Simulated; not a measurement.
**Run report: Ti, geometry relaxation (part 3 of 3)**

Continued. System: Ti (slab, 20 atoms in the cell). Method: DFT PBE, scalar-relativistic, plane waves, PAW, no spin polarisation; cutoff 420 eV, 3×6×1 k-mesh, Gaussian smearing of 0.1 eV. The structure derives from an entry of the Crystallography Open Database. The input holds or restrains some coordinates. It belongs to a series of runs on one base structure; here: clean slab, lower half held.

Trajectory as extended XYZ (Å, eV, eV/Å), 4 frames, from step=1 to step=4:
```
20
Lattice="9.3013 0.0000 0.0000 0.0000 5.0896 0.0000 0.0000 0.0000 22.8769" Properties=species:S:1:pos:R:3:forces:R:3 step=1 energy=-49981.19440
Ti    3.4880    0.8483    8.5000    0.0000   0.9280   0.6755
Ti    8.1386    0.8483    8.5000    0.0000   0.9280   0.6755
Ti    1.1627    4.2413    8.5000    0.0000  -0.9280   0.6755
Ti    5.8133    4.2413    8.5000    0.0000  -0.9280   0.6755
Ti    3.4880    3.3930    9.9692    0.0000  -0.2945  -0.2073
Ti    8.1386    3.3930    9.9692    0.0000  -0.2945  -0.2073
Ti    1.1627    1.6965    9.9692    0.0000   0.2945  -0.2073
Ti    5.8133    1.6965    9.9692    0.0000   0.2945  -0.2073
Ti    3.4880    0.8483   11.4385    0.0000   0.2096   0.0000
Ti    8.1386    0.8483   11.4385    0.0000   0.2096   0.0000
Ti    1.1627    4.2413   11.4385    0.0000  -0.2096   0.0000
Ti    5.8133    4.2413   11.4385    0.0000  -0.2096   0.0000
Ti    3.4880    3.3930   12.9077    0.0000  -0.2945   0.2073
Ti    8.1386    3.3930   12.9077    0.0000  -0.2945   0.2073
Ti    1.1627    1.6965   12.9077    0.0000   0.2945   0.2073
Ti    5.8133    1.6965   12.9077    0.0000   0.2945   0.2073
Ti    3.4880    0.8483   14.3769    0.0000   0.9280  -0.6755
Ti    8.1386    0.8483   14.3769    0.0000   0.9280  -0.6755
Ti    1.1627    4.2413   14.3769    0.0000  -0.9280  -0.6755
Ti    5.8133    4.2413   14.3769    0.0000  -0.9280  -0.6755
20
Lattice="9.3013 0.0000 0.0000 0.0000 5.0896 0.0000 0.0000 0.0000 22.8769" Properties=species:S:1:pos:R:3:forces:R:3 step=2 energy=-49981.69830
Ti    3.4880    0.8483    8.5000    0.0000   0.9195   0.6041
Ti    8.1386    0.8483    8.5000    0.0000   0.9195   0.6041
Ti    1.1627    4.2413    8.5000    0.0000  -0.9195   0.6041
Ti    5.8133    4.2413    8.5000    0.0000  -0.9195   0.6041
Ti    3.4880    3.3930    9.9692    0.0000  -0.2280  -0.3487
Ti    8.1386    3.3930    9.9692    0.0000  -0.2280  -0.3487
Ti    1.1627    1.6965    9.9692    0.0000   0.2280  -0.3487
Ti    5.8133    1.6965    9.9692    0.0000   0.2280  -0.3487
Ti    3.4880    0.8805   11.4179    0.0000  -0.0632   0.0185
Ti    8.1386    0.8805   11.4179    0.0000  -0.0632   0.0185
Ti    1.1627    4.2090   11.4179    0.0000   0.0632   0.0185
Ti    5.8133    4.2090   11.4179    0.0000   0.0632   0.0185
Ti    3.4880    3.3668   12.9010    0.0000   0.0032  -0.3669
Ti    8.1386    3.3668   12.9010    0.0000   0.0032  -0.3669
Ti    1.1627    1.7228   12.9010    0.0000  -0.0032  -0.3669
Ti    5.8133    1.7228   12.9010    0.0000  -0.0032  -0.3669
Ti    3.4880    0.9841   14.2373    0.0000   0.0947   0.0951
Ti    8.1386    0.9841   14.2373    0.0000   0.0947   0.0951
Ti    1.1627    4.1055   14.2373    0.0000  -0.0947   0.0951
Ti    5.8133    4.1055   14.2373    0.0000  -0.0947   0.0951
20
Lattice="9.3013 0.0000 0.0000 0.0000 5.0896 0.0000 0.0000 0.0000 22.8769" Properties=species:S:1:pos:R:3:forces:R:3 step=3 energy=-49981.77764
Ti    3.4880    0.8483    8.5000    0.0000   0.8939   0.5282
Ti    8.1386    0.8483    8.5000    0.0000   0.8939   0.5282
Ti    1.1627    4.2413    8.5000    0.0000  -0.8939   0.5282
Ti    5.8133    4.2413    8.5000    0.0000  -0.8939   0.5282
Ti    3.4880    3.3930    9.9692    0.0000  -0.2828  -0.5256
Ti    8.1386    3.3930    9.9692    0.0000  -0.2828  -0.5256
Ti    1.1627    1.6965    9.9692    0.0000   0.2828  -0.5256
Ti    5.8133    1.6965    9.9692    0.0000   0.2828  -0.5256
Ti    3.4880    0.8621   11.3801    0.0000  -0.0575  -0.0690
Ti    8.1386    0.8621   11.3801    0.0000  -0.0575  -0.0690
Ti    1.1627    4.2274   11.3801    0.0000   0.0575  -0.0690
Ti    5.8133    4.2274   11.3801    0.0000   0.0575  -0.0690
Ti    3.4880    3.3704   12.7815    0.0000  -0.0575   0.0766
Ti    8.1386    3.3704   12.7815    0.0000  -0.0575   0.0766
Ti    1.1627    1.7192   12.7815    0.0000   0.0575   0.0766
Ti    5.8133    1.7192   12.7815    0.0000   0.0575   0.0766
Ti    3.4880    1.0288   14.1825    0.0000  -0.0180  -0.0101
Ti    8.1386    1.0288   14.1825    0.0000  -0.0180  -0.0101
Ti    1.1627    4.0608   14.1825    0.0000   0.0180  -0.0101
Ti    5.8133    4.0608   14.1825    0.0000   0.0180  -0.0101
20
Lattice="9.3013 0.0000 0.0000 0.0000 5.0896 0.0000 0.0000 0.0000 22.8769" Properties=species:S:1:pos:R:3:forces:R:3 step=4 energy=-49981.78212
Ti    3.4880    0.8483    8.5000    0.0000   0.8909   0.5187
Ti    8.1386    0.8483    8.5000    0.0000   0.8909   0.5187
Ti    1.1627    4.2413    8.5000    0.0000  -0.8909   0.5187
Ti    5.8133    4.2413    8.5000    0.0000  -0.8909   0.5187
Ti    3.4880    3.3930    9.9692    0.0000  -0.3293  -0.5215
Ti    8.1386    3.3930    9.9692    0.0000  -0.3293  -0.5215
Ti    1.1627    1.6965    9.9692    0.0000   0.3293  -0.5215
Ti    5.8133    1.6965    9.9692    0.0000   0.3293  -0.5215
Ti    3.4880    0.8540   11.3733    0.0000  -0.0011   0.0057
Ti    8.1386    0.8540   11.3733    0.0000  -0.0011   0.0057
Ti    1.1627    4.2356   11.3733    0.0000   0.0011   0.0057
Ti    5.8133    4.2356   11.3733    0.0000   0.0011   0.0057
Ti    3.4880    3.3623   12.7885    0.0000  -0.0144  -0.0021
Ti    8.1386    3.3623   12.7885    0.0000  -0.0144  -0.0021
Ti    1.1627    1.7273   12.7885    0.0000   0.0144  -0.0021
Ti    5.8133    1.7273   12.7885    0.0000   0.0144  -0.0021
Ti    3.4880    1.0186   14.1805    0.0000  -0.0020  -0.0008
Ti    8.1386    1.0186   14.1805    0.0000  -0.0020  -0.0008
Ti    1.1627    4.0710   14.1805    0.0000   0.0020  -0.0008
Ti    5.8133    4.0710   14.1805    0.0000   0.0020  -0.0008
```

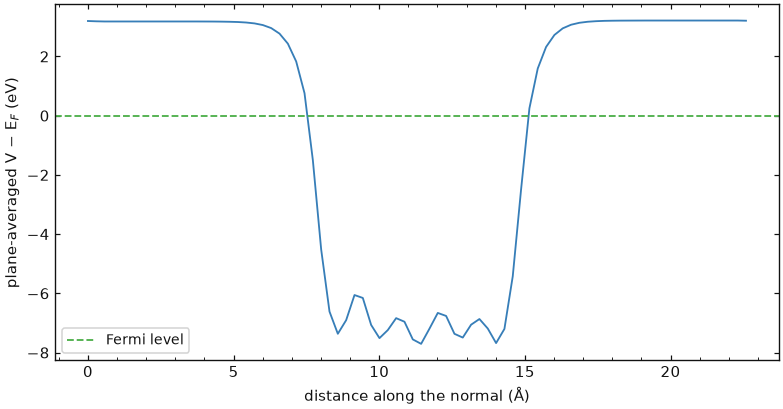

Plane average of the electrostatic potential energy of an electron across the cell, from the Fermi level. The vacuum level lies 3.21 eV above the Fermi level on the upper side and 3.18 eV on the lower.

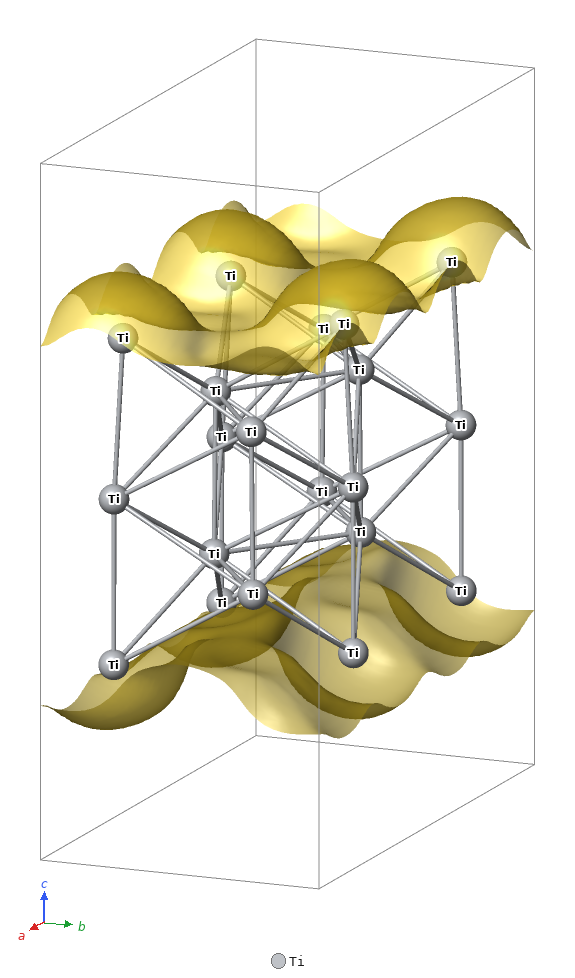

Isosurface of the valence pseudo-density at 0.15 e/Å³ (yellow), seen slightly off an axis. Sticks mark near contacts. At this value the density is joined into sheets; it holds about 95 % of the electrons treated as valence (semicore included). On the grid the lowest density along these lines, outside the cores, is 0.22 e/Å³ (Ti–Ti, 2.73 Å), 0.21 e/Å³ (Ti–Ti, 2.80 Å), 0.21 e/Å³ (Ti–Ti, 2.84 Å) and 0.19 e/Å³ (Ti–Ti, 2.89 Å). In a PAW calculation such maps are meaningful between the atoms, not at the nuclei.

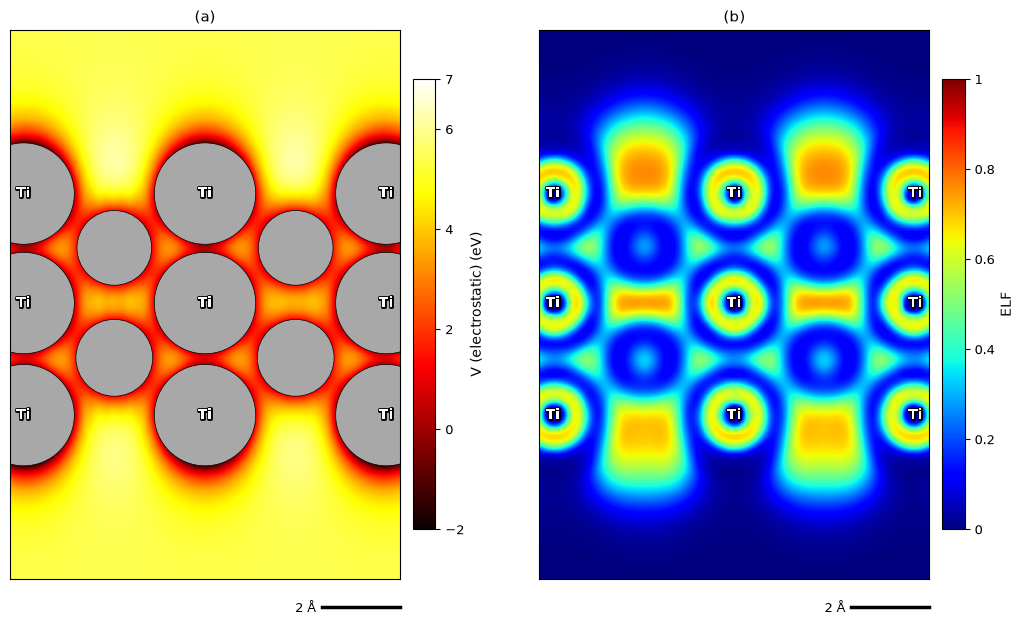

(a) electrostatic potential (local pseudopotential plus Hartree) felt by an electron; (b) ELF on the (010) plane of the calculation cell, a cut from vacuum to vacuum. Grey discs, where drawn, cover atomic cores. Atoms in the plane: Ti. Ti–Ti (2.81 Å): the ELF is about 0.25 at the midpoint (no shared electron pair). Ti–Ti (2.87 Å): the ELF is about 0.25 at the midpoint (no shared electron pair). The strong features right at Ti lie inside the PAW spheres (semicore, d or f shells) and say nothing about bonding.

This output came from the following input.

Input:
```yaml
crystal:
  lattice:
    - [9.3012680281, 0.0, 0.0]
    - [0.0, 5.089558658, 0.0]
    - [0.0, 0.0, 22.8769161225]
  atoms:
    - { symbol: Ti, position: [0.375, 0.1666666667, 0.3715535763] }
    - { symbol: Ti, position: [0.875, 0.1666666667, 0.3715535763] }
    - { symbol: Ti, position: [0.125, 0.8333333333, 0.3715535763] }
    - { symbol: Ti, position: [0.625, 0.8333333333, 0.3715535763] }
    - { symbol: Ti, position: [0.375, 0.6666666667, 0.4357767881] }
    - { symbol: Ti, position: [0.875, 0.6666666667, 0.4357767881] }
    - { symbol: Ti, position: [0.125, 0.3333333333, 0.4357767881] }
    - { symbol: Ti, position: [0.625, 0.3333333333, 0.4357767881] }
    - { symbol: Ti, position: [0.375, 0.1666666667, 0.5] }
    - { symbol: Ti, position: [0.875, 0.1666666667, 0.5] }
    - { symbol: Ti, position: [0.125, 0.8333333333, 0.5] }
    - { symbol: Ti, position: [0.625, 0.8333333333, 0.5] }
    - { symbol: Ti, position: [0.375, 0.6666666667, 0.5642232119] }
    - { symbol: Ti, position: [0.875, 0.6666666667, 0.5642232119] }
    - { symbol: Ti, position: [0.125, 0.3333333333, 0.5642232119] }
    - { symbol: Ti, position: [0.625, 0.3333333333, 0.5642232119] }
    - { symbol: Ti, position: [0.375, 0.1666666667, 0.6284464237] }
    - { symbol: Ti, position: [0.875, 0.1666666667, 0.6284464237] }
    - { symbol: Ti, position: [0.125, 0.8333333333, 0.6284464237] }
    - { symbol: Ti, position: [0.625, 0.8333333333, 0.6284464237] }
basis:
  ecutwfc: 420
kpoints:
  mp_grid: { grid: [3, 6, 1] }
hamiltonian:
  xc: pbe
scf:
  occupations: { method: gaussian, width: 0.1 }
output:
  forces: true
  eigenvalues: true
  write_density: true
  write_potential: true
  elf: true
  volumetric_format: npy
relax:
  adjacent_minimum: "off"
  f_tol: 0.03
  max_steps: 70
  constraints: [{ sites: [0, 1, 2, 3, 4, 5, 6, 7] }]
efield:
  axis: 3
  dipole_correction: true
  ramp_width: 0.04
```

Launch command:
```bash
dft run input.yaml --threads 4 --pin off --max-ram 10240MiB --backend cpu --events-out ev --progress --plain --runs-dir out
```

Key numbers:

| quantity | value |
| --- | --- |
| outcome | converged under the restraints of the input |
| electrons treated | 240 |
| free energy | −49981.7821 eV |
| work function, top face | 3.21 eV |
| work function, bottom face | 3.18 eV |
| Fermi energy | 2.208 eV |
| gap on the k-point mesh | none (metallic) |
| final volume | 1082.98 Å³ |
| work function (upper face) | 3.21 eV |
| largest force (length of the vector) at the end, held atoms and coordinates included | 1.031 eV/Å |
| hardware | 4 threads of AMD EPYC (Zen 5), 32 GiB of memory available, shared host |
| wall time | 66 s (CPU time 4.1 min) |
| peak memory | 3.3 GiB |

Remarks:

The program warns: the exchange-correlation potential is rough where the density is thin.
